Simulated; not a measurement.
**Run report: Cs$_{2}$PtC$_{2}$, geometry relaxation**

System: Cs$_{2}$PtC$_{2}$ (P-3m1, 5 atoms in the cell).
Method: DFT PBE+D3(BJ), scalar-relativistic, plane waves, PAW, no spin polarisation.

The structure derives from an entry of the Crystallography Open Database. Figures and captions count atoms from 1; the log counts them from 0 in places.

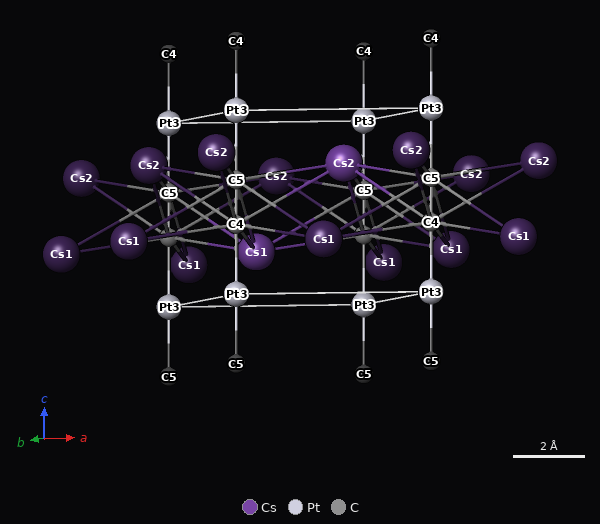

*The starting structure (ball-and-stick view of the cell of the calculation, seen at an oblique angle; neighbours outside the cell are drawn fainter; atoms are numbered from 1 in the order of the input).*

### Input file
```yaml
crystal:
  lattice:
    - [5.6355718269, 0.0, 0.0]
    - [-2.8177859134, 4.8805483669, 0.0]
    - [0.0, 0.0, 5.2415948888]
  atoms:
    - { symbol: Cs, position: [0.3333333333, 0.6666666667, 0.2721371277] }
    - { symbol: Cs, position: [0.6666666667, 0.3333333333, 0.7278628723] }
    - { symbol: Pt, position: [0.0, 0.0, 0.0] }
    - { symbol: C, position: [0.0, 0.0, 0.3788858175] }
    - { symbol: C, position: [0.0, 0.0, 0.6211141825] }
basis:
  ecutwfc: 420
kpoints:
  mp_grid: { grid: [6, 6, 4] }
hamiltonian:
  xc: pbe
  dispersion: d3bj
scf:
  occupations: { method: gaussian, width: 0.02 }
output:
  forces: true
  stress: true
  eigenvalues: true
  write_density: true
  write_potential: true
  elf: true
  volumetric_format: npy
relax:
  adjacent_minimum: "off"
  f_tol: 0.02
  max_steps: 70
  cell: { stress_tol: 0.1 }
```

Launch command:
```bash
dft run input.yaml --threads 2 --pin off --max-ram 5120MiB --backend cpu --events-out ev --progress --plain --runs-dir out
```

### What the program printed
```
Engine: dft, aarch64-unknown-linux-gnu
Pseudopotentials: kind: paw
Pseudopotential: Cs, paw, valence charge 9, recommended cutoff 420 eV (normal), Cs.paw
Pseudopotential: Pt, paw, valence charge 18, recommended cutoff 420 eV (normal), Pt.paw
Pseudopotential: C, paw, valence charge 4, recommended cutoff 420 eV (normal), C.paw
Functional definition: PBE
  parameter kappa = 0.804
  parameter beta = 0.06672455060314922
  exchange = pbe_x(kappa = kappa, mu = beta*pi^2/3)
  correlation = pbe_c(beta = beta)
Crystal: 5 atoms, lattice volume = 144.168 Å³
Basis set: ecut = 420 eV, 2825 PW (Γ), exchange–correlation on 80×80×72 points (8 copies of the dense FFT grid, shifted against one another)
Bands: 27, of which v1, the nominal top of the filled ones, is band 22 counted from 1 (21 counted from 0)
Symmetry: 12 space group operations
Space group: P-3m1 (ITA 164), of the structure as read, at distance tolerance 5.2e-5 Å
k-points: 24 of 144
Non-local potential: Cs, projectors of the file, l = 0: 3, l = 1: 2, l = 2: 2, l = 3: 2
Non-local potential: Pt, projectors of the file, l = 0: 3, l = 1: 2, l = 2: 2, l = 3: 1
Non-local potential: C, projectors of the file, l = 0: 2, l = 1: 2, l = 2: 1
PAW form: soft (Blöchl's): semilocal exchange-correlation on the pseudo side does not see the compensation charge
PAW one-centre angular grid: Cs, 194 points (default); XC on 64 Gauss nodes
PAW one-centre angular grid: Pt, 590 points (default); XC on 64 Gauss nodes
PAW one-centre angular grid: C, 110 points (default); XC on 64 Gauss nodes
Initial density: superposition of atomic densities (neutral atoms: chi_scale 0, normalization atom), corrected by the library's trained network
Initial wavefunctions: pseudopotential atomic-orbital guess
Functional: x = pbe(κ = 0.804, μ = 0.2195149727645171), c = pbe(β = 0.06672455060314922)
SCF iter   1: F=—  HF=-24367.782022 eV  |F-HF|=—  |Δ(HF+E_count)|=         —  Δρ=1.62e-3  dr2=5.11e-3  ethr=1.77e-3  ⟨swp⟩=7.6  Hψ=3196  notcnv=0
preconditioner: auto → Resta (q_TF=auto, 2.239 Å⁻¹)  ε∞=4.8  [insulator: Δε(μ)=1.227 eV  Ē_g=9.008 eV  σ=0.020 eV  W_gap=1.00  n_scr=26 (ndim 8)  ℏωp=17.5 eV  f_vac=0.086  D(μ)=0.00/eV (n_scr^D=0)  ε∞_Penn≈4.8]
SCF iter   2: F=—  HF=-24367.783421 eV  |F-HF|=—  |Δ(HF+E_count)|=   1.40e-3  Δρ=7.69e-4  dr2=4.64e-4  ethr=1.16e-5  ⟨swp⟩=2.0  Hψ=1312  notcnv=0  defer=21
SCF iter   3: F=—  HF=-24367.783942 eV  |F-HF|=—  |Δ(HF+E_count)|=   5.21e-4  Δρ=3.49e-4  dr2=1.48e-4  ethr=1.05e-6  ⟨swp⟩=2.0  Hψ=963  notcnv=0  defer=21
SCF iter   4: F=—  HF=-24367.784167 eV  |F-HF|=—  |Δ(HF+E_count)|=   2.24e-4  Δρ=8.36e-5  dr2=1.34e-5  ethr=3.37e-7  ⟨swp⟩=2.0  Hψ=1076  notcnv=0  defer=22
SCF iter   5: F=—  HF=-24367.784139 eV  |F-HF|=—  |Δ(HF+E_count)|=   2.76e-5  Δρ=2.97e-5  dr2=1.42e-6  ethr=3.05e-8  ⟨swp⟩=2.0  Hψ=867  notcnv=0  defer=22
SCF iter   6: F=—  HF=-24367.784141 eV  |F-HF|=—  |Δ(HF+E_count)|=   2.49e-6  Δρ=1.09e-5  dr2=2.51e-7  ethr=3.23e-9  ⟨swp⟩=2.0  Hψ=1007  notcnv=0  defer=22
SCF iter   7: F=-24367.784141 eV  HF=-24367.784141 eV  |F-HF|=1.56e-8  |Δ(HF+E_count)|=   7.40e-8  Δρ=2.07e-6  dr2=9.50e-9  ethr=2.27e-10  ⟨swp⟩=13.2  Hψ=4680  notcnv=0
SCF 1 converged in 7 iterations: F = -24367.784141 eV  dr2 = 9.50e-9
  greatest PAW one-centre occupation: 1.000 electrons in one spin orbital (limit 2), on the Pt atom at site 2 (counted from 0), in its partial waves of l = 0
relax step   1: F+E_penalty+E_count = -24367.78414145 eV  Δ(F+E_penalty+E_count) = +0.000e0 eV  max|allowed force component| = 1.642e-2 eV/Å  Δτ_max = 0.0000 Å  P = -0.004 GPa  Ω = 144.168 Å³  (7 SCF iters, dr2 threshold 1.00e-7 eV, accepted)
Initial density: handed on by an earlier stage of this run
Initial wavefunctions: pseudopotential atomic-orbital guess (no wavefunctions were taken with the density)
iter 1 solved again at ethr=3.60e-7 eV; its pass at ethr=3.10e-3 eV (dr2=1.58e-4 eV) is discarded
SCF iter   1: F=—  HF=-24367.784170 eV  |F-HF|=—  |Δ(HF+E_count)|=         —  Δρ=2.61e-6  dr2=1.00e-8  ethr=3.60e-7  ⟨swp⟩=3.1  Hψ=4965  notcnv=0
eigensolver tolerance schedule: the retry pair's looser diagonalisation over-reported the residual by 15756.42 of it (diagonalisation noise at an unbounded share of the residual, at the tolerance the schedule requests for it); recorded, not acted on — ethr = c·dr2/N_el stays at c = 1.0e-1
preconditioner: auto → Resta (q_TF=auto, 2.239 Å⁻¹)  ε∞=4.8  [insulator: Δε(μ)=1.248 eV  Ē_g=9.017 eV  σ=0.020 eV  W_gap=1.00  n_scr=26 (ndim 8)  ℏωp=17.5 eV  f_vac=0.084  D(μ)=0.00/eV (n_scr^D=0)  ε∞_Penn≈4.8]
SCF iter   2: F=—  HF=-24367.784141 eV  |F-HF|=—  |Δ(HF+E_count)|=   2.83e-5  Δρ=1.58e-6  dr2=5.20e-9  ethr=2.28e-11  ⟨swp⟩=3.6  Hψ=1630  notcnv=0
SCF iter   3: F=—  HF=-24367.784141 eV  |F-HF|=—  |Δ(HF+E_count)|=   5.41e-9  Δρ=8.98e-7  dr2=1.85e-9  ethr=1.18e-11  ⟨swp⟩=2.0  Hψ=907  notcnv=0
SCF iter   4: F=—  HF=-24367.784141 eV  |F-HF|=—  |Δ(HF+E_count)|=   5.20e-9  Δρ=6.32e-7  dr2=4.90e-10  ethr=4.20e-12  ⟨swp⟩=2.0  Hψ=986  notcnv=0
SCF iter   5: F=-24367.784141 eV  HF=-24367.784141 eV  |F-HF|=1.13e-10  |Δ(HF+E_count)|=   1.42e-9  Δρ=4.60e-7  dr2=1.51e-10  ethr=1.00e-12  ⟨swp⟩=7.8  Hψ=3447  notcnv=0
SCF 2 converged in 5 iterations: F = -24367.784141 eV  dr2 = 1.51e-10
relax step   2: F+E_penalty+E_count = -24367.78414146 eV  Δ(F+E_penalty+E_count) = -5.883e-9 eV  max|allowed force component| = 1.632e-2 eV/Å  Δτ_max = 0.0000 Å  P = -0.004 GPa  Ω = 144.168 Å³  stress off target by 3.09e-2 GPa  SCF on the basis re-selected at this cell (its energy is not comparable with the rows above)  (5 SCF iters)
```

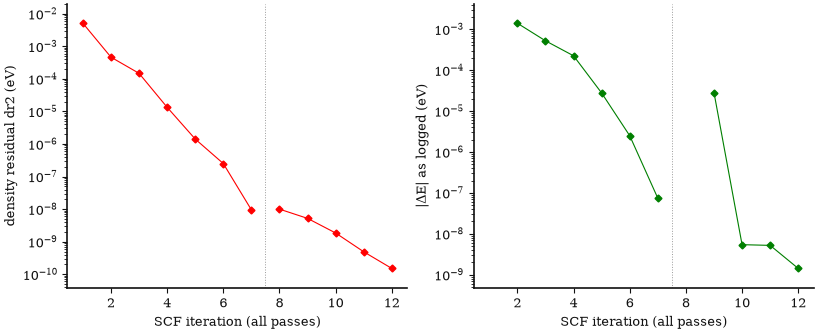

*Convergence of the self-consistent field: density residual dr2 and size of the energy change against the SCF iteration. The dotted lines part the SCF passes of the relaxation: geometry steps, rejected trials and re-solves on a re-selected basis.*

The passes take 7 and 5 iterations.

```
basis re-selected at this cell: Δ(F+E_penalty+E_count) = -5.883e-9 eV, ΔP = -0.000 GPa vs the last step (what re-selecting the basis moved, of the pressure what is left beyond the Pulay correction that the steps carried, after the strain that the cell walked since its last selection, with what the two solves' SCF thresholds leave and, on support functions, any second-order correction that the steps lacked; it is no measure of the basis error at this ecutwfc). This SCF's stress stands 3.09e-2 GPa from its target on what of the cell is left free (relax.cell.stress_tol is 1.00e-1 GPa) and its largest allowed force component is 1.63e-2 eV/Å (relax.f_tol is 2.00e-2 eV/Å): within both
SCF converged after 5 iterations
Free energy (F): -24367.784141 eV
Harris-Foulkes:  -24367.784141 eV  (|F-HF|=1.13e-10)
Internal energy: -24367.784141 eV  (E = F + TS)
E sigma→0 (E₀):  -24367.784141 eV
Fermi energy:    7.584807 eV
--- Per-component energies (eV) ---
  E_band       = -468.803059
  E_kinetic    = 1100.690848
  E_local      = -4137.697565  (includes V_loc(G=0)·N_el)
  E_nonlocal   = 315.215626
  E_hartree    = 1636.128985
  E_xc         = -706.950455
  E_vxc        = -675.076671  (∫ρ·V_xc dr)
  E_paw        = -19785.891965  (= ΣΔE_a)
  E_vpaw       = -344.193679  (= ΣTr[D̂ρ^β])
  E_aug_tail   = 0.000211  (compensation charges beyond the density's cutoff)
  E_ewald      = -2788.292379
  E_disp       = -0.987446  (pairwise vdW)
  E_smearing   = -0.000000  (= −TS)
  E_closure    = -0.000000  (closes the sum)
  Σ components = -24367.784141   (vs F -24367.784141, Δ=0.00e0)
--- Forces (eV/Å), atoms counted from 1 ---
  atom   1  Cs     0.00000000    -0.00000000     0.00020234
  atom   2  Cs    -0.00000000     0.00000000    -0.00020234
  atom   3  Pt     0.00000000    -0.00000000     0.00000000
  atom   4  C      0.00000000    -0.00000000    -0.01631816
  atom   5  C     -0.00000000     0.00000000     0.01631816
  max |Σ_I F_I| component: 8.10e-18 eV/Å
--- Stress (GPa, compression-positive) ---
        0.009297      -0.000000      -0.000000
       -0.000000       0.009297       0.000000
       -0.000000       0.000000      -0.030903
  P = ⅓ Tr σ = -0.0041 GPa (-0.041 kbar)
--- Band table (eV; the first three rows and the last of 24) ---
  k-point 0: bands = ["-90.1610", "-44.7939", "-44.2190", "-44.2190", "-15.1926", "-14.9940", "-6.5641", "-2.3686", "-2.2123", "-2.2123", "-1.7328", "-1.7328", "-1.6780", "0.6991", "1.6840", "4.1888", "4.1888", "4.4605", "4.4605", "4.9463", "5.5513", "5.5513", "9.3140", "10.0425", "10.7803", "10.7803", "11.3103"]
  k-point 1: bands = ["-90.1610", "-44.7940", "-44.2190", "-44.2190", "-15.1664", "-15.0173", "-6.4674", "-2.3344", "-2.1433", "-2.1433", "-1.8487", "-1.7980", "-1.7980", "-0.5620", "3.2846", "3.3794", "3.3794", "5.0959", "5.5330", "5.5330", "5.7398", "5.7398", "9.3806", "9.3806", "9.8803", "10.6003", "11.3942"]
  k-point 2: bands = ["-90.1610", "-44.7940", "-44.2190", "-44.2190", "-15.1256", "-15.0553", "-6.3614", "-2.1998", "-2.1229", "-2.0139", "-2.0139", "-1.9234", "-1.9234", "-1.2059", "3.0528", "3.0528", "4.3755", "5.2064", "5.5478", "5.5478", "6.8894", "6.8894", "8.2089", "8.2089", "10.6999", "11.3950", "11.3950"]
  k-point 23: bands = ["-90.1610", "-44.7940", "-44.2190", "-44.2190", "-15.0842", "-15.0842", "-6.4244", "-2.5333", "-2.5333", "-2.2658", "-1.9683", "-1.6217", "-1.6217", "-0.8133", "3.1576", "3.1576", "4.5347", "5.3507", "5.4941", "5.4941", "6.8726", "6.8726", "8.6904", "8.6904", "11.1431", "11.1431", "11.5178"]
--- Relaxed structure (1 steps of the walk, 1 accepted, 1 SCFs on fresh bases) ---
  F+E_penalty+E_count = -24367.78414146 eV   max|allowed force component| = 1.632e-2 eV/Å   (the final SCF, on the basis selected at the relaxed cell)
  cell:  # Å, volume = 144.1684 Å³
    - [5.635571826872703, -2.8867468896716664e-11, 0.0]
    - [-2.8177859134113517, 4.880548366938073, 0.0]
    - [0.0, 0.0, 5.2415948888]
  atoms:
    - { symbol: Cs, position: [0.3333333333333333, 0.6666666666666667, 0.2721371277] }
    - { symbol: Cs, position: [0.6666666666666667, 0.3333333333333333, 0.7278628723] }
    - { symbol: Pt, position: [0.0, 0.0, 0.0] }
    - { symbol: C, position: [0.0, 0.0, 0.3788858175] }
    - { symbol: C, position: [0.0, 0.0, 0.6211141825] }
```

### Trajectory as extended XYZ (Å, eV, eV/Å), 2 frames, from step=1 to step=2
```
5
Lattice="5.6356 0.0000 0.0000 -2.8178 4.8805 0.0000 0.0000 0.0000 5.2416" Properties=species:S:1:pos:R:3:forces:R:3 step=1 energy=-24367.78414 pressure_GPa=-0.00
Cs    0.0000    3.2537    1.4264    0.0000   0.0000   0.0002
Cs    2.8178    1.6268    3.8152    0.0000   0.0000  -0.0002
Pt    0.0000    0.0000    0.0000    0.0000   0.0000   0.0000
C     0.0000    0.0000    1.9860    0.0000   0.0000  -0.0164
C     0.0000    0.0000    3.2556    0.0000   0.0000   0.0164
5
Lattice="5.6356 0.0000 0.0000 -2.8178 4.8805 0.0000 0.0000 0.0000 5.2416" Properties=species:S:1:pos:R:3:forces:R:3 step=2 energy=-24367.78414 pressure_GPa=-0.00
Cs    0.0000    3.2537    1.4264    0.0000   0.0000   0.0002
Cs    2.8178    1.6268    3.8152    0.0000   0.0000  -0.0002
Pt    0.0000    0.0000    0.0000    0.0000   0.0000   0.0000
C     0.0000    0.0000    1.9860    0.0000   0.0000  -0.0163
C     0.0000    0.0000    3.2556    0.0000   0.0000   0.0163
```

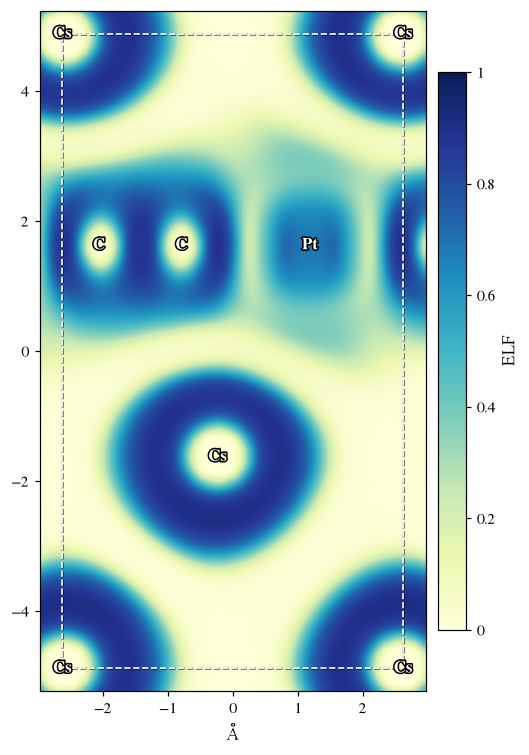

*ELF on the (110) plane of the conventional cell.*

Atoms in the plane: Cs, Pt and C. C–C (1.27 Å): the ELF peaks at about 0.85 between the atoms (inside overlapping PAW spheres, so only a guide); a multiple bond by its length, whose ELF region spreads away from the axis. Pt–C (1.99 Å): the ELF is about 0.25 at the midpoint. Cs–C (3.30 Å): the ELF is about 0.05 at the midpoint, which marks a closed-shell, largely ionic contact. Cs–C (3.73 Å): the ELF is about 0.05 at the midpoint, which marks a largely ionic contact. The strong features right at Cs and Pt lie inside the PAW spheres (semicore, d or f shells) and say nothing about bonding. The fields are those of the smooth PAW valence density.

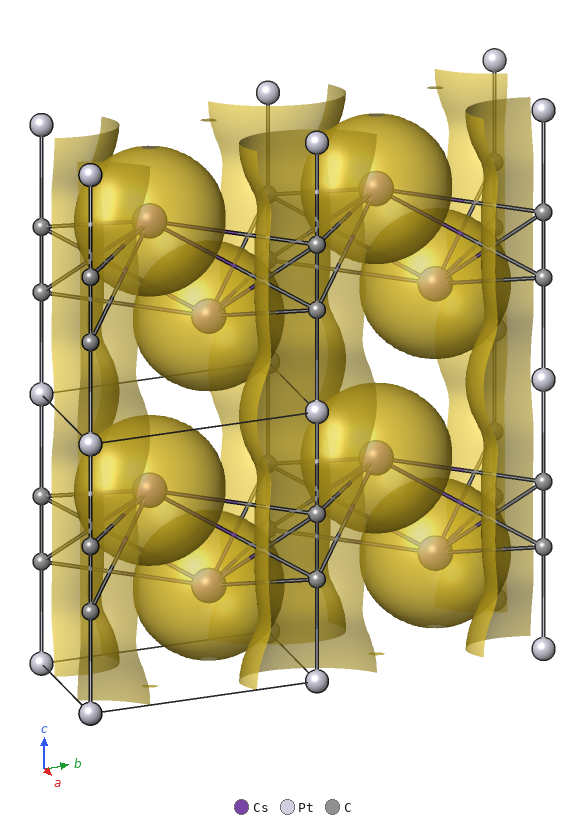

*Isosurface of the valence charge density (pseudo) at 0.15 e/Å³ (yellow), seen at an oblique angle. Sticks mark near contacts. The outline is the cell set on symmetry axes.*

At this value the density is joined into chains; it holds about 90 % of the electrons treated as valence (semicore included). It is pinched off along the Cs–C (3.30 Å) and Cs–C (3.73 Å) contacts. On the grid the lowest density along these lines, outside the cores, is 2.6 e/Å³ (C–C, 1.27 Å), 0.99 e/Å³ (Pt–C, 1.99 Å), 0.09 e/Å³ (Cs–C, 3.30 Å) and 0.06 e/Å³ (Cs–C, 3.73 Å).

### Summary

```csv
quantity,value
outcome,converged
space group (tolerance 0.01 Å),P-3m1 (164)
electrons treated,44
free energy,−24367.7841 eV
Fermi energy,7.585 eV
gap on the k-point mesh,1.25 eV
pressure,0.00 GPa
final volume,144.17 Å³
largest force (length of the vector) at the end,0.016 eV/Å
final cell,"a = 5.636 Å, b = 5.636 Å, c = 5.242 Å, α = 90.00°, β = 90.00°, γ = 120.00°"
hardware,"2 threads of Arm Neoverse V1, 24 GiB of memory available, shared host"
wall time,8 s (CPU time 16 s)
peak memory,0.46 GiB
```

Spin–orbit coupling is left out, which matters for Pt.
